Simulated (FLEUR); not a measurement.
**A series of single points on SnSe**

System: SnSe (Pnma, 8 atoms in the cell).
Method: Kohn-Sham DFT of a periodic cell, PBE, all-electron, no spin polarisation (FLEUR MaX-R8.1 (later development tree)).

The 5 runs differ only in the geometry, by an even scaling of the cell at fixed fractional positions. The structure derives from an entry of the Crystallography Open Database.

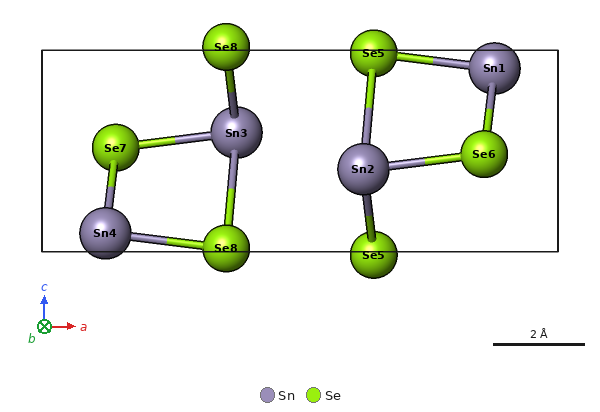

Figure 1. The structure of run 3 (ball-and-stick view of the cell of the calculation, along the b axis; atoms are numbered from 1 in the order of the input).

**Input of run 3**
```
<?xml version="1.0" encoding="UTF-8" standalone="no"?>
<fleurInput fleurInputVersion="0.39">
   <comment>
      SnSe                                                                                                
   </comment>
   <calculationSetup>
      <cutoffs Kmax="3.5" Gmax="17.5" GmaxXC="17.5" numbands="0"/>
      <scfLoop itmax="60" minDistance="0.00001" maxIterBroyd="15" imix="Anderson" alpha="0.05" precondParam="0.0" spinf="2.0" sdNocoIR="T"/>
      <coreElectrons ctail="T" frcor="F" kcrel="0" coretail_lmax="0"/>
      <xcFunctional name="pbe" relativisticCorrections="F"/>
      <magnetism jspins="1"/>
      <soc l_soc="F" theta="0.0" phi="0.0" spav="F"/>
      <expertModes spex="0" secvar="F"/>
      <geometryOptimization l_f="F" forcealpha="1.0" forcemix="BFGS" epsdisp="0.00001" epsforce="0.00001"/>
      <ldaU l_linMix="F" mixParam="0.05" spinf="1.0"/>
   </calculationSetup>
   <cell>
      <bzIntegration valenceElectrons="152.0" mode="hist" fermiSmearingEnergy="0.00183747">
         <kPointListSelection listName="default-1"/>
         <!-- k-points included here -->
         <xi:include xmlns:xi="http://www.w3.org/2001/XInclude" href="kpts.xml"> </xi:include>
      </bzIntegration>
      <!-- symmetry operations included here -->
      <xi:include xmlns:xi="http://www.w3.org/2001/XInclude" href="sym.xml"> </xi:include>
      <bulkLattice scale="1.0000000000">
         <bravaisMatrix>
            <row-1>   21.5806723429319973     0.0000000000000000     0.0000000000000000</row-1>
            <row-2>    0.0000000000000000     7.9179524620740001     0.0000000000000000</row-2>
            <row-3>    0.0000000000000000     0.0000000000000000     8.4281785157159987</row-3>
         </bravaisMatrix>
      </bulkLattice>
   </cell>
   <atomSpecies>
      <species name="Tin (Sn)" element="Sn" atomicNumber="50">
         <mtSphere radius="2.35" gridPoints="801" logIncrement="0.016"/>
         <atomicCutoffs lmax="8" lnonsphr="6"/>
         <electronConfig flipSpins="F">
            <coreConfig>(1s1/2) (2s1/2) (2p1/2) (2p3/2) (3s1/2) (3p1/2) (3p3/2) (3d3/2) (3d5/2)</coreConfig>
            <valenceConfig>(4s1/2) (4p1/2) (4p3/2) (5s1/2) (4d3/2) (4d5/2) (5p1/2) (5p3/2)</valenceConfig>
            <stateOccupation state="(5p1/2)" spinUp="0.333333" spinDown="0.333333"/>
            <stateOccupation state="(5p3/2)" spinUp="0.666667" spinDown="0.666667"/>
         </electronConfig>
         <energyParameters s="5" p="5" d="4" f="4"/>
         <lo type="SCLO" l="0" n="4" eDeriv="0"/>
         <lo type="SCLO" l="1" n="4" eDeriv="0"/>
         <lo type="SCLO" l="1" n="4" eDeriv="1"/>
         <lo type="SCLO" l="2" n="4" eDeriv="2"/>
         <lo type="SCLO" l="3" n="4" eDeriv="2"/>
      </species>
      <species name="Selenium (Se)" element="Se" atomicNumber="34">
         <mtSphere radius="2.22" gridPoints="757" logIncrement="0.016"/>
         <atomicCutoffs lmax="8" lnonsphr="6"/>
         <electronConfig flipSpins="F">
            <coreConfig>(1s1/2) (2s1/2) (2p1/2) (2p3/2) (3s1/2) (3p1/2) (3p3/2)</coreConfig>
            <valenceConfig>(3d3/2) (3d5/2) (4s1/2) (4p1/2) (4p3/2)</valenceConfig>
            <stateOccupation state="(4p1/2)" spinUp="0.666667" spinDown="0.666667"/>
            <stateOccupation state="(4p3/2)" spinUp="1.333333" spinDown="1.333333"/>
         </electronConfig>
         <energyParameters s="4" p="4" d="4" f="4"/>
         <lo type="SCLO" l="2" n="3" eDeriv="0"/>
         <lo type="SCLO" l="0" n="4" eDeriv="2"/>
         <lo type="SCLO" l="1" n="4" eDeriv="2"/>
         <lo type="SCLO" l="3" n="4" eDeriv="2"/>
      </species>
   </atomSpecies>
   <atomGroups>
      <atomGroup species="Tin (Sn)">
         <relPos label="                   1">-.1230000000 -1.000/4.000 -.0910000000</relPos>
         <relPos label="                   2">-.3770000000 1.000/4.000 .4090000000</relPos>
         <relPos label="                   3">.3770000000 -1.000/4.000 -.4090000000</relPos>
         <relPos label="                   4">.1230000000 1.000/4.000 .0910000000</relPos>
         <force calculate="T" relaxXYZ="TTT"/>
      </atomGroup>
      <atomGroup species="Selenium (Se)">
         <relPos label="                   5">-.3570000000 -1.000/4.000 -.0160000000</relPos>
         <relPos label="                   6">-.1430000000 1.000/4.000 .4840000000</relPos>
         <relPos label="                   7">.1430000000 -1.000/4.000 -.4840000000</relPos>
         <relPos label="                   8">.3570000000 1.000/4.000 .0160000000</relPos>
         <force calculate="T" relaxXYZ="TTT"/>
      </atomGroup>
   </atomGroups>
   <output dos="F" band="F" slice="F">
      <checks vchk="F" cdinf="F"/>
      <bandDOS minEnergy="-.5*Htr" maxEnergy="0.5*Htr" sigma="0.015" storeEVData="T"/>
      <vacuumDOS vacdos="F" integ="F" star="F" nstars="0" locx1="0.0" locy1="0.0" locx2="0.0" locy2="0.0" nstm="0" tworkf="0.0"/>
      <unfoldingBand unfoldBand="F" supercellX="1" supercellY="1" supercellZ="1"/>
      <plotting iplot="0" polar="F">
         <plot TwoD="T" vec1="  1.0  0.0  0.0" vec2="  0.0  1.0  0.0" vec3="  0.0  0.0  1.0" zero="  0.0  0.0  0.0" file="plot"/>
      </plotting>
      <chargeDensitySlicing numkpt="0" minEigenval="0.0" maxEigenval="0.0" nnne="0" pallst="F"/>
      <specialOutput eonly="F"/>
      <moessbauerParams electricFieldGradient="T" isomerShift="T" coreHyperfine="T" valenceHyperfine="T"/>
      <magneticCircularDichroism mcd="F" energyLo="-10.0" energyUp="0.0"/>
   </output>
  <!-- We include the file relax.xml here to enable relaxations (see documentation) -->
  <xi:include xmlns:xi="http://www.w3.org/2001/XInclude" href="relax.xml"> <xi:fallback/> </xi:include>
</fleurInput>
```

Command:
```bash
inpgen -f crystal.txt -profile veryFastHighL; fleur_MPI
```

Run 4 has the same physical settings and fractional positions; its lattice vectors (Å) are:
```
  11.570280    0.000000    0.000000
   0.000000    4.245138    0.000000
   0.000000    0.000000    4.518691
```

**Results, with one run withheld**

| run | volume per atom (Å³) | free energy per atom, from the lowest run given (meV) | gap on the mesh (eV) |
| --- | --- | --- | --- |
| 1 | 25.076 | 48.73 | 0.54 |
| 2 | 25.609 | 31.04 | 0.53 |
| 3 | 26.676 | 7.56 | 0.54 |
| 4 | 27.743 | ? | ? |
| 5 | 28.277 | 0.00 | 0.59 |

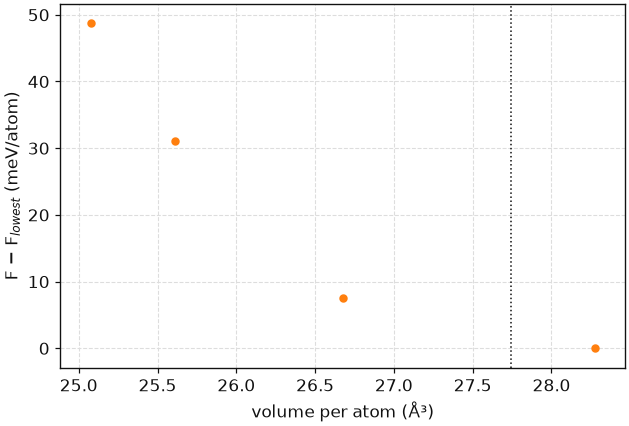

Figure 2. Free energy per atom of the runs given; the dotted line marks run 4.

What should run 4 give?

A quadratic polynomial in V^(−2/3) (the Birch–Murnaghan form), fitted to the 4 runs given, misses them by at most 0.24 meV per atom. With x = V^(−2/3) − 0.11289 Å⁻², it reads F = 12.789 + 6454.5 x + 7.6995e+05 x² (meV per atom). At run 4 it gives −0.60 meV per atom, and the run itself gives −0.87. The fit has its minimum at 27.904 Å³ per atom, where V d²F/dV² gives 46.4 GPa. Cell shape and fractional positions are held, so this is the stiffness under even scaling; the relaxed bulk modulus wasn't computed and can be far lower in a crystal of layers, chains or molecules like this one. The gap on the mesh lies between 0.53 eV (run 2) and 0.59 eV (run 5); run 4 has 0.57 eV. These are gaps of this functional on this mesh, which can miss the band edges; they aren't the measured gap.

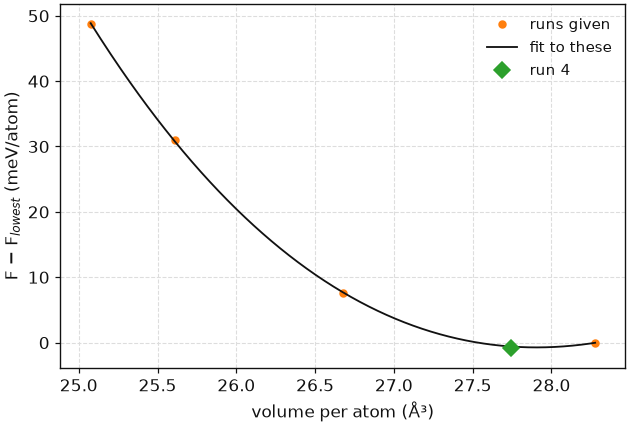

Figure 3. The fit and the withheld run.

**Output (run 4)**
```
Welcome to FLEUR        (www.flapw.de)
      MaX-Release 8.1          (www.max-centre.eu)

 ========== k-point set info ==========
 Selected k-point list: default-1
 k-point list type: mesh
 3 x 6 x 6
 Number of k points: 32

 ------------Calculation Setup---------------------------
 Number of MPI-tasks      :            1
 Number of PE/node        :            1
 Number of OMP-threads    :            1
 Most efficient MPI parallelization for:
           1           2           4           8          16          32
 Additional eigenvalue parallelization possible
 Number of basis functions:         1390
 Approximate size of matrices (H+S) per k-point:         0.029 GB
 --------------------------------------------------------

 Iteration:     1   Distance:       5.32620110 me/bohr^3

 Iteration:     2   Distance:       4.79026299 me/bohr^3

 Iteration:     3   Distance:       2.62287149 me/bohr^3

 Iteration:     4   Distance:       1.32928735 me/bohr^3

 Iteration:     5   Distance:       0.78082331 me/bohr^3

 Iteration:     6   Distance:       0.20772541 me/bohr^3

 Iteration:     7   Distance:       0.17427434 me/bohr^3

 Iteration:     8   Distance:       0.06960489 me/bohr^3

 Iteration:     9   Distance:       0.01046675 me/bohr^3

 Iteration:    10   Distance:       0.00833220 me/bohr^3

 Iteration:    11   Distance:       0.00332641 me/bohr^3

 Iteration:    12   Distance:       0.00055040 me/bohr^3

 Iteration:    13   Distance:       0.00066834 me/bohr^3

 Iteration:    14   Distance:       0.00018361 me/bohr^3

 Iteration:    15   Distance:       0.00004247 me/bohr^3

 Iteration:    16   Distance:       0.00003773 me/bohr^3

 Iteration:    17   Distance:       0.00001982 me/bohr^3

 Iteration:    18   Distance:       0.00000636 me/bohr^3

 ********************************************************************
 Run finished successfully
 Stop message:
   all done
 ********************************************************************
```

Time and hardware: 5 timed runs behind this (PBE equation of state; inputs of 8 atoms) took 8.6 to 10 min of wall time each (median 9.5 min), on one thread of Arm Neoverse V1. The hosts were shared, so the times are rough.
